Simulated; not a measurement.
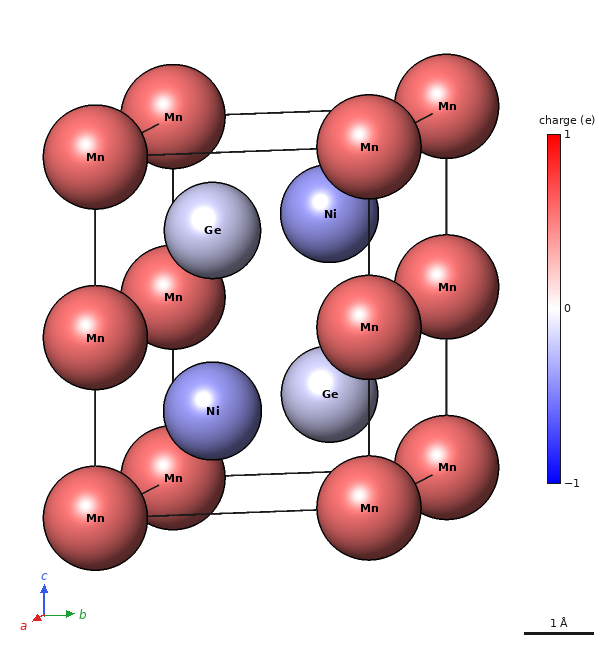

Drawn in the spheres-only manner and seen slightly off an axis. The frame is the simulation cell; atoms at its boundary are shown with their periodic copies. The atoms of this MnNiGe cell are coloured by their Bader charge.

The numbers come from DFT PBE, scalar-relativistic, plane waves, PAW, using a plane-wave cutoff of 420 eV, the zone sampled with 12×12×8 points, Gaussian smearing of 0.1 eV, collinear spins. The state is antiferromagnetic.

Give the charges by element.

Most positive: Mn; most negative: Ni. Charges: about Mn +0.5 e; Ni -0.4 e; Ge -0.2 e.

Its origin is a structure listed in the Materials Project. Earlier steps of the study may have refined or changed the cell and positions. The program was used for an electronic-structure calculation on it.

Time and hardware: a run of the PBE single point behind this (6 atoms in its input) took 4.5 min on one thread of Arm Neoverse V2, with a peak memory of 1.2 GiB. The host was shared, and the program was a development build.
